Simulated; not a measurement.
Geometry relaxation of GaSb (part 2 of 2)

The same run, continued: GaSb (F-43m, 2 atoms in the cell); DFT PBE, scalar-relativistic, plane waves, PAW, no spin polarisation; cutoff 420 eV, 12×12×12 k-mesh, Gaussian smearing of 0.1 eV. The structure derives from an entry of the Crystallography Open Database.

Geometry of the input (Å; fractional positions):
```
0.0000  3.0590  3.0590
3.0590  0.0000  3.0590
3.0590  3.0590  0.0000
Ga 0.0000  0.0000  0.0000
Sb 0.7500  0.7500  0.7500
```

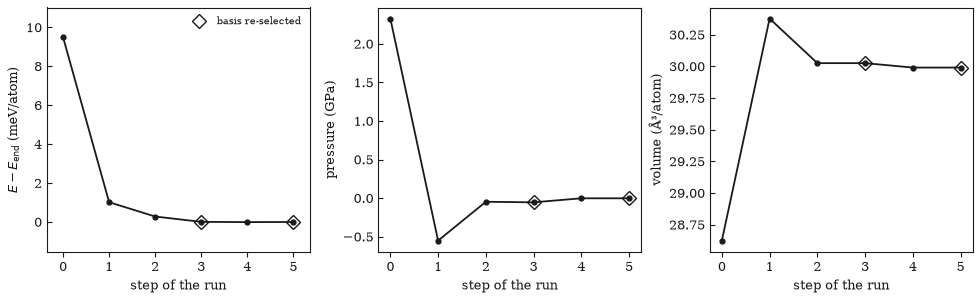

Progress of the relaxation, step by step (the first geometry is step 0 here and step 1 in the log).

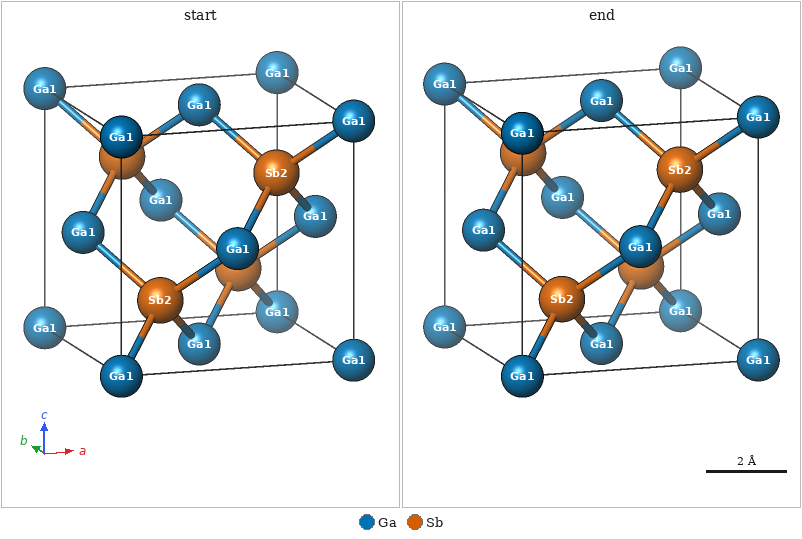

Before (left) and after (right) the relaxation, at one scale (ball-and-stick view of the cell 4 times as large as that of the calculation, set on its symmetry axes, seen slightly off an axis). No atom moves by more than 0.005 Å relative to the cell. The drawn cell changes as follows: a = b = c 6.118 → 6.214 Å (+1.6 %); the volume changes by +4.8 %. Distances before and after: Ga1–Sb2 2.649 → 2.691 Å. The space group stays F-43m (No. 216). Over 3 geometry steps the energy falls by 9.5 meV per atom. All forces vanish by symmetry, so only the cell relaxes. The pressure goes from 2.33 to 0.00 GPa. The energy change given includes the shifts at the re-selections in mid-walk, which come without any move. A last SCF at the same geometry on a re-selected plane-wave basis shifts the energy by +0.0 meV per atom. (Atoms are counted from 1 in the order of the input.)

```
basis re-selected at this cell: Δ(F+E_penalty+E_count) = +1.228e-5 eV, ΔP = +0.000 GPa vs the last step (what re-selecting the basis moved, of the pressure what is left beyond the Pulay correction that the steps carried, after the strain that the cell walked since its last selection, with what the two solves' SCF thresholds leave and, on support functions, any second-order correction that the steps lacked; it is no measure of the basis error at this ecutwfc). This SCF's stress stands 1.79e-3 GPa from its target on what of the cell is left free (relax.cell.stress_tol is 5.00e-2 GPa) and its largest allowed force component is 3.06e-17 eV/Å (relax.f_tol is 5.00e-3 eV/Å): within both
SCF converged after 5 iterations
Free energy (F): -10267.840088 eV
Harris-Foulkes:  -10267.840088 eV  (|F-HF|=3.64e-12)
Internal energy: -10267.839951 eV  (E = F + TS)
E sigma→0 (E₀):  -10267.840019 eV
Entropy (-TS):   -0.000137 eV (-0.069 meV/atom)
Fermi energy:    7.165123 eV
--- Per-component energies (eV) ---
  E_band       = -274.898166
  E_kinetic    = 321.984192
  E_local      = -3975.796595  (includes V_loc(G=0)·N_el)
  E_nonlocal   = 786.976414
  E_hartree    = 1825.973199
  E_xc         = -206.852037
  E_vxc        = -153.311784  (∫ρ·V_xc dr)
  E_paw        = -6564.671662  (= ΣΔE_a)
  E_vpaw       = -906.696718  (= ΣTr[D̂ρ^β])
  E_aug_tail   = -0.000122  (compensation charges beyond the density's cutoff)
  E_ewald      = -2455.453340
  E_smearing   = -0.000137  (= −TS)
  E_closure    = 0.000000  (closes the sum)
  Σ components = -10267.840088   (vs F -10267.840088, Δ=0.00e0)
--- Forces (eV/Å), atoms counted from 1 ---
  atom   1  Ga    -0.00000000    -0.00000000     0.00000000
  atom   2  Sb     0.00000000     0.00000000    -0.00000000
  max |Σ_I F_I| component: 2.20e-17 eV/Å
--- Stress (GPa, compression-positive) ---
       -0.001786      -0.000000      -0.000000
       -0.000000      -0.001786       0.000000
       -0.000000       0.000000      -0.001786
  P = ⅓ Tr σ = -0.0018 GPa (-0.018 kbar)
--- Band table (eV; the first three rows and the last of 72) ---
  k-point 0: bands = ["-21.5791", "-21.5791", "-21.5791", "-21.5633", "-21.5633", "-7.8003", "-7.8003", "-7.8003", "-7.7577", "-7.7577", "-4.0475", "6.8249", "7.1155", "7.1155", "7.1155", "9.9140", "9.9140", "9.9140"]
  k-point 1: bands = ["-21.5790", "-21.5789", "-21.5789", "-21.5633", "-21.5633", "-7.8019", "-7.7996", "-7.7996", "-7.7578", "-7.7578", "-3.9800", "5.7200", "7.0025", "7.0025", "7.8303", "10.0720", "10.0720", "10.1325"]
  k-point 2: bands = ["-21.5789", "-21.5785", "-21.5785", "-21.5631", "-21.5631", "-7.8062", "-7.7976", "-7.7976", "-7.7580", "-7.7580", "-3.7819", "4.4109", "6.7442", "6.7442", "7.9895", "10.4245", "10.4245", "10.9451"]
  k-point 71: bands = ["-21.5785", "-21.5772", "-21.5742", "-21.5636", "-21.5617", "-7.8337", "-7.7849", "-7.7805", "-7.7626", "-7.7580", "-1.7472", "0.6424", "3.9834", "4.1984", "10.6311", "11.4237", "11.4313", "11.8916"]
--- Relaxed structure (4 steps of the walk, 4 accepted, 2 SCFs on fresh bases) ---
  F+E_penalty+E_count = -10267.84008787 eV   max|allowed force component| = 3.065e-17 eV/Å   (the final SCF, on the basis selected at the relaxed cell)
  cell:  # Å, volume = 59.9819 Å³
    - [-2.952881017282469e-33, 3.1069206317778484, 3.1069206317778484]
    - [3.1069206317778484, 1.1521534811572588e-32, 3.1069206317778484]
    - [3.1069206317778484, 3.1069206317778484, 1.1206258663786776e-32]
  atoms:
    - { symbol: Ga, position: [1.3221487032406652e-33, -9.23405443533163e-34, -1.3431351905936917e-33] }
    - { symbol: Sb, position: [0.75, 0.75, 0.75] }
```

## Trajectory as extended XYZ (Å, eV, eV/Å), 6 frames, from step=1 to step=6
```
2
Lattice="0.0000 3.0590 3.0590 3.0590 0.0000 3.0590 3.0590 3.0590 0.0000" Properties=species:S:1:pos:R:3:forces:R:3 step=1 energy=-10267.82108 pressure_GPa=2.33
Ga    0.0000    0.0000    0.0000    0.0000   0.0000   0.0000
Sb    4.5885    4.5885    4.5885    0.0000   0.0000   0.0000
2
Lattice="0.0000 3.1202 3.1202 3.1202 0.0000 3.1202 3.1202 3.1202 0.0000" Properties=species:S:1:pos:R:3:forces:R:3 step=2 energy=-10267.83805 pressure_GPa=-0.55
Ga    0.0000    0.0000    0.0000    0.0000   0.0000   0.0000
Sb    4.6803    4.6803    4.6803    0.0000   0.0000   0.0000
2
Lattice="0.0000 3.1081 3.1081 3.1081 0.0000 3.1081 3.1081 3.1081 0.0000" Properties=species:S:1:pos:R:3:forces:R:3 step=3 energy=-10267.83952 pressure_GPa=-0.05
Ga    0.0000    0.0000    0.0000    0.0000   0.0000   0.0000
Sb    4.6622    4.6622    4.6622    0.0000   0.0000   0.0000
2
Lattice="0.0000 3.1081 3.1081 3.1081 0.0000 3.1081 3.1081 3.1081 0.0000" Properties=species:S:1:pos:R:3:forces:R:3 step=4 energy=-10267.84007 pressure_GPa=-0.05
Ga    0.0000    0.0000    0.0000    0.0000   0.0000   0.0000
Sb    4.6622    4.6622    4.6622    0.0000   0.0000   0.0000
2
Lattice="0.0000 3.1069 3.1069 3.1069 0.0000 3.1069 3.1069 3.1069 0.0000" Properties=species:S:1:pos:R:3:forces:R:3 step=5 energy=-10267.84010 pressure_GPa=-0.00
Ga    0.0000    0.0000    0.0000    0.0000   0.0000   0.0000
Sb    4.6604    4.6604    4.6604    0.0000   0.0000   0.0000
2
Lattice="0.0000 3.1069 3.1069 3.1069 0.0000 3.1069 3.1069 3.1069 0.0000" Properties=species:S:1:pos:R:3:forces:R:3 step=6 energy=-10267.84009 pressure_GPa=-0.00
Ga    0.0000    0.0000    0.0000    0.0000   0.0000   0.0000
Sb    4.6604    4.6604    4.6604    0.0000   0.0000   0.0000
```

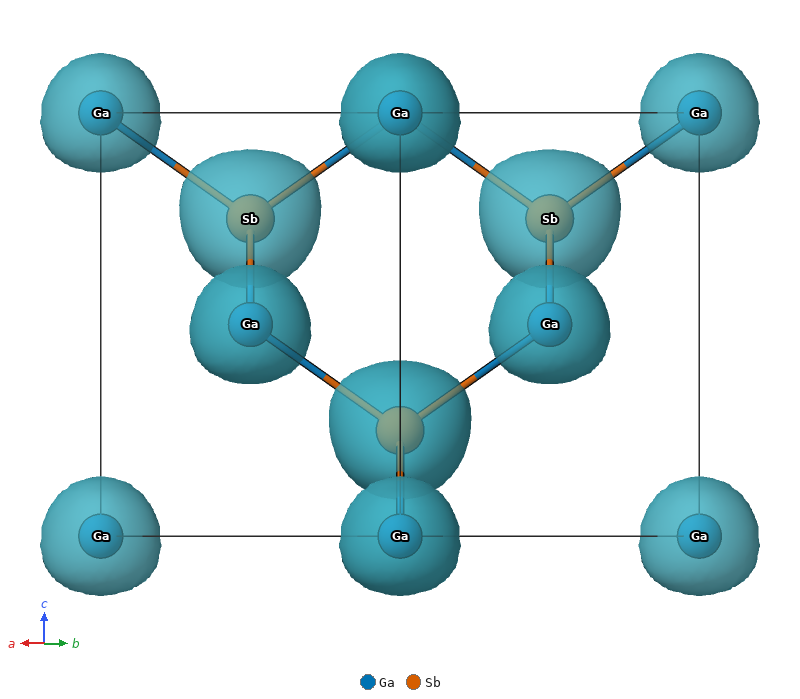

Isosurface of the valence electron density at 0.5 e/Å³ (cyan), seen along [110]. Sticks mark near contacts. The outline is the cell set on symmetry axes. At this value the density breaks into separate islands; it holds about 75 % of the electrons treated as valence (semicore included). It is pinched off along the Ga–Sb (2.69 Å) contacts. On the grid the lowest density along these lines, outside the cores, is 0.38 e/Å³ (Ga–Sb, 2.69 Å). The fields are those of the smooth PAW valence density.

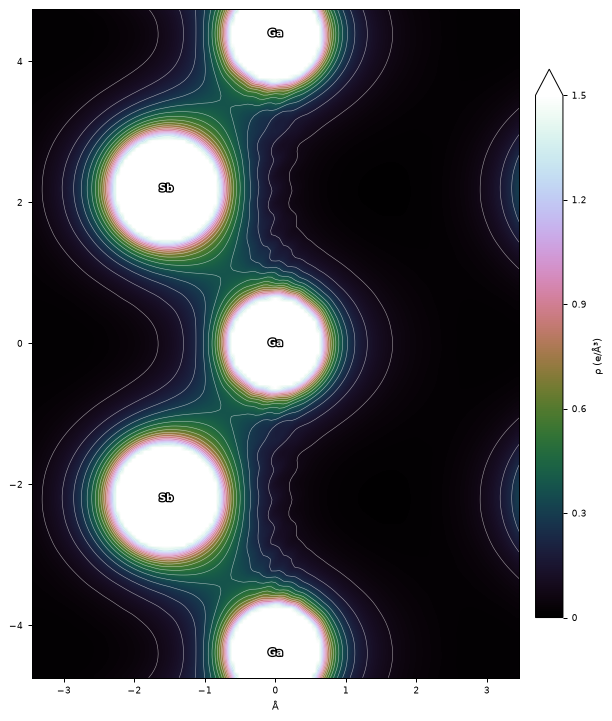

Valence charge density (pseudo) on the (110) plane of the conventional cell. Ga–Sb (2.69 Å): the density is about 0.4 e/Å³ at the midpoint. Away from the nuclei the density in this plane falls to 0.01 e/Å³ at its lowest.

Run time: a run of the PBE cell relaxation behind this (2 atoms in its input) needed 9.5 s (wall time) on 2 threads of AMD EPYC 9R45 (Zen 5). Launch command: `dft run input.yaml --threads 2 --pin off --max-ram 5120MiB --backend cpu --events-out ev --progress --plain --runs-dir out`. The host was shared, so the time is rough. The program was a development build.
